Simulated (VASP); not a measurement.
**A series of single points on MnBr₂**

System: MnBr₂ (P-3m1, 3 atoms in the cell).
Method: Kohn-Sham DFT of a periodic cell, PBE, VASP PAW PBE potentials, recommended, spin-polarised (VASP 6.6.1).

The 7 runs differ only in the geometry, by an even scaling of the cell at fixed fractional positions. The structure derives from an entry of the Crystallography Open Database.

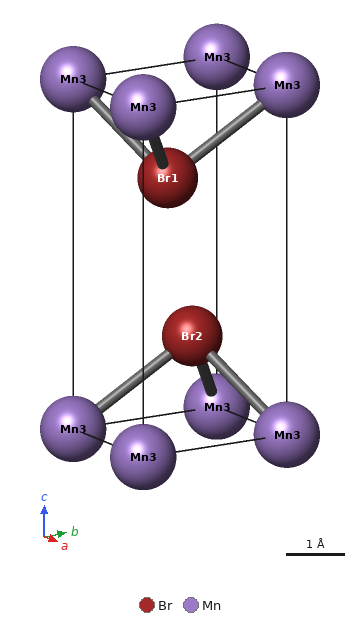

Figure 1. The structure of run 4 (ball-and-stick view of the cell of the calculation, seen slightly off an axis; atoms are numbered from 1 in the order of the input).

## INCAR of run 4
```
PREC = Accurate ; ENCUT = 520
EDIFF = 1E-7 ; ISMEAR = -1
SIGMA = 0.05 ; LREAL = False
LASPH = True ; NELM = 120
ALGO = Normal ; ISIF = 2
LWAVE = False ; LCHARG = False
ISPIN = 2 ; MAGMOM = 0 0 4
LORBIT = 11 ; LMAXMIX = 4
GGA = PE ; NBANDS = 24
```

## KPOINTS of run 4
```
regular mesh
0
Gamma
  8 8 5
```

## POSCAR of run 4
```
MnBr2
1.0
    3.8200000000      0.0000000000      0.0000000000
   -1.9100000000      3.3082170425      0.0000000000
    0.0000000000      0.0000000000      6.1900000000
Br Mn
2 1
Direct
    0.6666666667      0.3333333333      0.7500000000
    0.3333333333      0.6666666667      0.2500000000
    0.0000000000      0.0000000000      0.0000000000
```

Command:
```bash
cat potpaw_PBE.64/Br/POTCAR potpaw_PBE.64/Mn_pv/POTCAR > POTCAR
mpirun -np 1 vasp_std > vasp.out
```

Run 6 has the same physical settings and fractional positions; its lattice vectors (Å) are:
```
   3.870269    0.000000    0.000000
  -1.935134    3.351751    0.000000
   0.000000    0.000000    6.271457
```

## Results, with one run withheld

```csv
run,volume per atom (Å³),"free energy per atom, from the lowest run given (meV)",pressure (GPa),gap on the mesh (eV)
1,24.511,29.57,4.50,1.19
2,25.032,16.91,3.28,1.28
3,25.554,8.01,2.18,1.36
4,26.075,2.49,1.20,1.43
5,26.597,0.00,0.32,1.50
6,27.118,?,?,?
7,27.640,2.89,−1.18,1.62
```

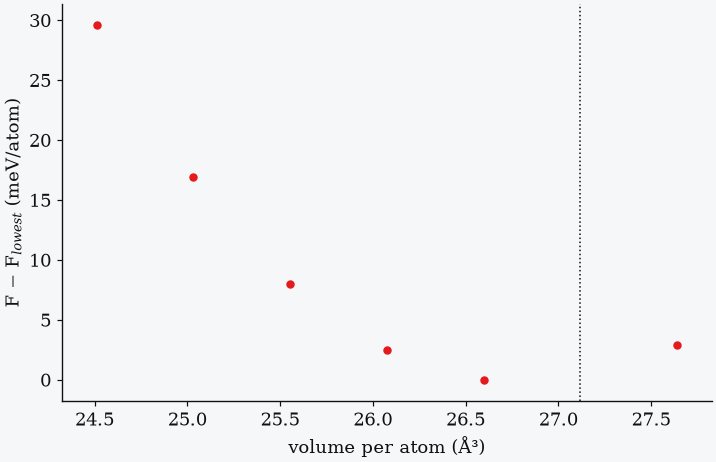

Figure 2. Free energy per atom of the runs given; the dotted line marks run 6.

What should run 6 give?

A cubic polynomial in V^(−2/3) (the Birch–Murnaghan form), fitted to the 6 runs given, misses them by under 0.01 meV per atom. With x = V^(−2/3) − 0.11433 Å⁻², it reads F = 4.3045 + 3370.9 x + 6.3225e+05 x² + 1.6062e+06 x³ (meV per atom). At run 6 it gives 0.22 meV per atom, and the run itself gives 0.22. The slope of the fit gives a pressure −dF/dV of −0.46 GPa there, and the run prints −0.47 GPa. The fit has its minimum at 26.810 Å³ per atom, where V d²F/dV² gives 41 GPa. Cell shape and fractional positions are held, so this is the stiffness under even scaling; the relaxed bulk modulus wasn't computed and can be far lower in a crystal of layers, chains or molecules like this one. The gap on the mesh goes, without turning, from 1.19 eV in run 1 to 1.62 eV in run 7; run 6 has 1.56 eV. These are gaps of this functional on this mesh, which can miss the band edges; they aren't the measured gap.

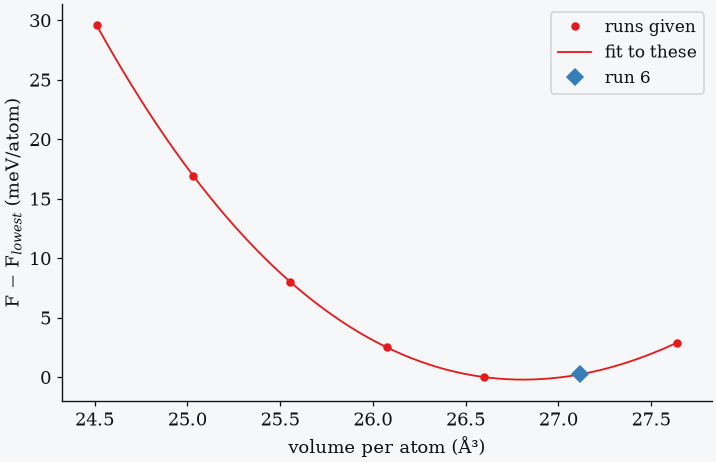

Figure 3. The fit and the withheld run.

## OSZICAR and lines of OUTCAR (run 6)
```
N       E                     dE             d eps       ncg     rms          rms(c)
DAV:   1     0.201347491138E+03    0.20135E+03   -0.13757E+04  4272   0.103E+03
DAV:   2    -0.336536444260E+00   -0.20168E+03   -0.18898E+03  4296   0.271E+02
DAV:   3    -0.151569798425E+02   -0.14820E+02   -0.14690E+02  4880   0.762E+01
DAV:   4    -0.153492110712E+02   -0.19223E+00   -0.19219E+00  4184   0.942E+00
DAV:   5    -0.153514147264E+02   -0.22037E-02   -0.22036E-02  4928   0.109E+00    0.107E+01
DAV:   6    -0.146000326578E+02    0.75138E+00   -0.48652E+00  4368   0.216E+01    0.958E+00
DAV:   7    -0.146429236997E+02   -0.42891E-01   -0.43890E-01  4272   0.596E+00    0.542E+00
DAV:   8    -0.146388092956E+02    0.41144E-02   -0.34214E-02  4616   0.175E+00    0.287E+00
DAV:   9    -0.146374338512E+02    0.13754E-02   -0.14109E-02  4104   0.107E+00    0.414E-01
DAV:  10    -0.146381219593E+02   -0.68811E-03   -0.23768E-03  4544   0.324E-01    0.153E-01
DAV:  11    -0.146382200140E+02   -0.98055E-04   -0.13781E-04  4280   0.104E-01    0.865E-02
DAV:  12    -0.146382619398E+02   -0.41926E-04   -0.14876E-04  4344   0.765E-02    0.330E-02
DAV:  13    -0.146382638454E+02   -0.19056E-05   -0.13976E-05  4432   0.272E-02    0.139E-02
DAV:  14    -0.146382639072E+02   -0.61757E-07   -0.32929E-06  4696   0.935E-03    0.753E-03
DAV:  15    -0.146382647920E+02   -0.88481E-06   -0.13589E-06  4152   0.678E-03    0.218E-03
DAV:  16    -0.146382647427E+02    0.49347E-07   -0.85251E-08  3456   0.193E-03
   1 F= -.14638265E+02 E0= -.14638265E+02  d E =-.186689E-07  mag=     5.0000
[... from OUTCAR:]
  free energy    TOTEN  =       -14.63826474 eV
  energy without entropy =      -14.63826472  energy(sigma->0) =      -14.63826473
 E-fermi :   2.5885     XC(G=0):  -8.7672     alpha+bet : -7.6869
  free  energy   TOTEN  =       -14.6382647427 eV
  energy  without entropy=      -14.6382647240  energy(sigma->0) =      -14.63826473
```

Wall-clock times with 3 atoms in the input: PBE single point, 2 min; PBE equation of state (6 runs), 1.8 to 2.6 min each. They ran on one MPI rank of Intel Xeon Platinum 8488C (Sapphire Rapids). This isn't a like-for-like benchmark. The hosts were shared, so the times are rough.
